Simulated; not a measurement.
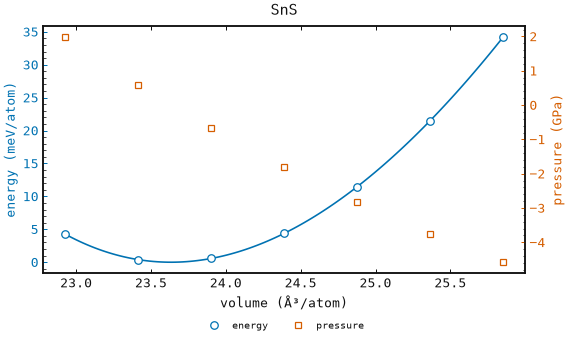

The plot gives the computed energy and pressure against volume for SnS, space group Fm-3m (No. 225).

Structure:
```xyz
2
Lattice="0.0000 2.9000 2.9000 2.9000 0.0000 2.9000 2.9000 2.9000 0.0000" Properties=species:S:1:pos:R:3 pbc="T T T"
Sn    2.9000    2.9000    2.9000
S     0.0000    0.0000    0.0000
```

Computed with an electronic-structure code: all-electron LAPW DFT, no spin polarisation; energies at scaled volumes of the given cell, shape and fractions fixed, counted from the fit's minimum, third-order Birch-Murnaghan fit. Level: PBEsol.

k mesh 8×8×8; occupations Fermi–Dirac; smearing width 0.05 eV; potentials all electron LAPW, scalar relativistic; program settings basis error eV/atom 0.001.

Question: Give the fitted equation-of-state parameters.

Answer: A third-order Birch–Murnaghan fit gives V0 = 23.63 Å³/atom, B0 = 61.3 GPa and B′ = 4.1.

Question: How does the pressure vary with volume?

Answer: It falls from 1.98 GPa at volume 22.93 Å³/atom to −4.58 GPa at 25.85 Å³/atom, and changes sign near 23.64 Å³/atom.

Cost: the PBEsol equation of state behind this (2 atoms in its input) needed 35 s on one thread of Arm Neoverse V1. The host was shared with other jobs. The program was a development build.
